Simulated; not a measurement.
ZnS: several calculations on one system

**1. Scan**

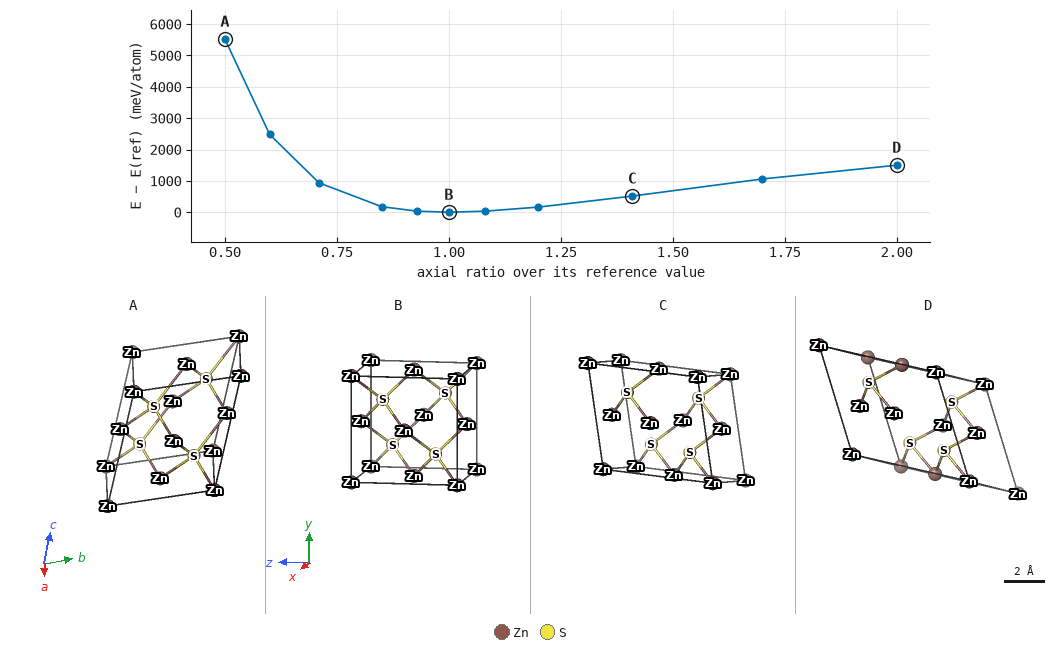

A scan of a crystal of ZnS (F-43m): the ratio of the cell's length along [111] to its lengths across, counted as 1 for the reference, is changed at fixed volume (a trigonal path), with the atoms kept at their fractional coordinates. x, y and z are the Cartesian axes of the input. The lettered frames are marked on the plot. Style: ball-and-stick. Shown: the conventional cell (4 times the calculation's cell), slightly off an axis. Lengths and directions refer to the drawn axes.

Level of theory: DFT r2SCAN, scalar-relativistic, plane waves, PAW. (plane-wave cutoff 500 eV; k-point mesh 8 × 8 × 8; occupations gaussian; smearing width 0.05 eV; no spin polarisation). Energies (free energies at the smearing named) are counted from the cell as listed in its source, which wasn't relaxed.

### Describe the profile.

The lowest computed point lies at the relative ratio 1.00 (0 meV/atom). The unrelaxed reference is under a pressure of −0.9 GPa. The distortion takes the space group from F-43m to R3m. At the relative ratio 2.00 the cell of the drawing goes a 5.409 → 6.072 Å, b 5.409 → 6.072 Å, c 5.409 → 6.072 Å, α 90.0° → 120.0°, β 90.0° → 60.0°, γ 90.0° → 120.0°. The band gap on the mesh, 2.65 eV in the reference, closes at 1.70, 2.00.

The computed points:

| axial ratio over its reference value | E − E(ref) (meV/atom) |
| --- | --- |
| 0.50 | 5521 |
| 0.60 | 2479 |
| 0.71 | 939 |
| 0.85 | 177 |
| 0.93 | 32 |
| 1.00 | 0 |
| 1.08 | 32 |
| 1.20 | 163 |
| 1.41 | 516 |
| 1.70 | 1060 |
| 2.00 | 1500 |

**2. Scan**

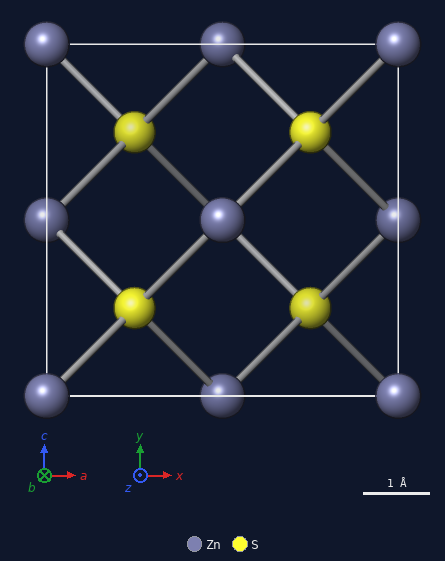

Solid ZnS (F-43m): the cell is strained equally along x and y and separately along z, with the atoms kept at their fractional coordinates. x, y and z are the Cartesian axes of the input. The picture shows the reference cell. Style: ball-and-stick. Shown: the conventional cell (4 times the calculation's cell), along the b axis. Lengths and directions refer to the drawn axes.

Level of theory: DFT r2SCAN, scalar-relativistic, plane waves, PAW. Set-up: plane-wave cutoff 500 eV; k-point mesh 8 × 8 × 8; occupations gaussian; smearing width 0.05 eV; no spin polarisation. Energies (free energies at the smearing named) are counted from the cell as listed in its source, which wasn't relaxed.

Input
```yaml
crystal:
  lattice:
    - [0.0, 2.70465, 2.70465]
    - [2.70465, 0.0, 2.70465]
    - [2.70465, 2.70465, 0.0]
  atoms:
    - { symbol: Zn, position: [0.0, 0.0, 0.0] }
    - { symbol: S, position: [0.75, 0.75, 0.75] }
basis:
  ecutwfc: 500
kpoints:
  mp_grid: { grid: [8, 8, 8] }
hamiltonian:
  xc: r2scan
scf:
  occupations: { method: gaussian, width: 0.05 }
output:
  forces: true
  stress: true
  eigenvalues: true
```

Launched with:
```bash
dft run input.yaml --threads 1 --pin off --max-ram 2560MiB --backend cpu --events-out ev --progress --plain --runs-dir out
```

### Predict the energy profile on a grid with rows −0.080, −0.040, 0.000, 0.040, 0.080 and columns −0.080, −0.040, 0.000, 0.040, 0.080 (strain along x and y; strain along z).

Rows: strain along x and y; columns: strain along z; values in meV/atom.

```csv
,−0.080,−0.040,0.000,0.040,0.080
−0.080,331,218,140,96,81
−0.040,130,64,27,16,28
0.000,35,6,0,14,47
0.040,22,22,38,72,120
0.080,72,92,127,174,233
```

In pairs of (strain along x and y; strain along z): the lowest computed point lies at (0.000, 0.000) (0 meV/atom), the highest at (−0.080, −0.080) (331 meV/atom). The valley is tilted: raising the in-plane strain is made harder by raising the strain along z. Over the ranges scanned the energy rises more along the first axis, the in-plane strain. The pressure runs from −11.2 GPa at (0.080, 0.080) to 31.6 GPa at (−0.080, −0.080).

As a map, interpolated between the computed points (dots):

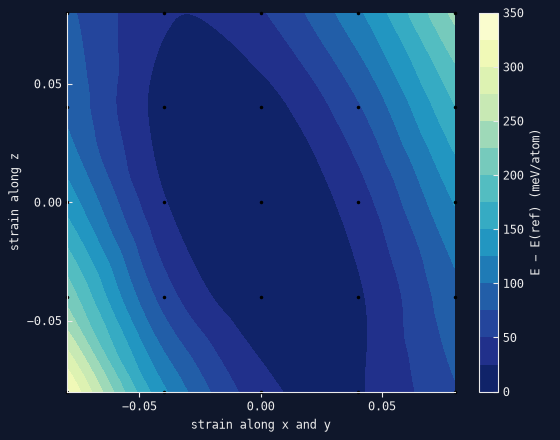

**3. One mode**

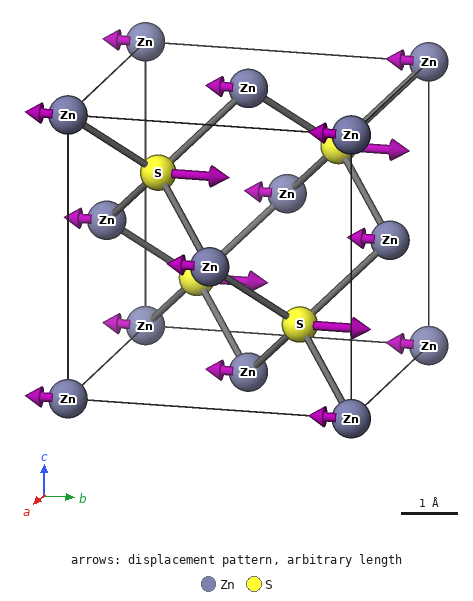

One vibrational mode of crystalline ZnS relaxed at 1 GPa at the zone centre. Displacements are drawn as purple arrows; their common scale and sign are arbitrary. Style: ball-and-stick. Shown: the conventional cell (4 times the calculation's cell), slightly off an axis. Lengths and directions refer to the drawn axes.

Method: DFT LDA, scalar-relativistic, plane waves, PAW. (plane-wave cutoff 420 eV; k-point mesh 10 × 10 × 10; occupations fixed; target pressure 1 GPa; no spin polarisation)

Frequencies are those without the non-analytic (LO–TO) term.

What mode is this, and where does it lie in the spectrum?

This is the T₂ mode (triply degenerate; one member of the set is drawn) at 297 cm⁻¹, the only optical level, infrared- and Raman-active by symmetry. The S sublattice moves against the Zn sublattice, along b; the kinetic energy is shared as S 67 %, Zn 33 %. Its infrared intensity is 11 (D/Å)²/amu for the set. The value is the transverse one; the longitudinal partner lies at 352 cm⁻¹.

Wall-clock times, where recorded: r2SCAN single point (36 runs, 2 atoms), 5.2 to 21 s each; LDA phonon run, 2.1 min. They ran on one thread of Arm Neoverse V1 or Intel Xeon at 2.5 GHz (Skylake/Cascade Lake). Each time covers all that its run computed. The hosts were shared with other jobs. The program was a development build.
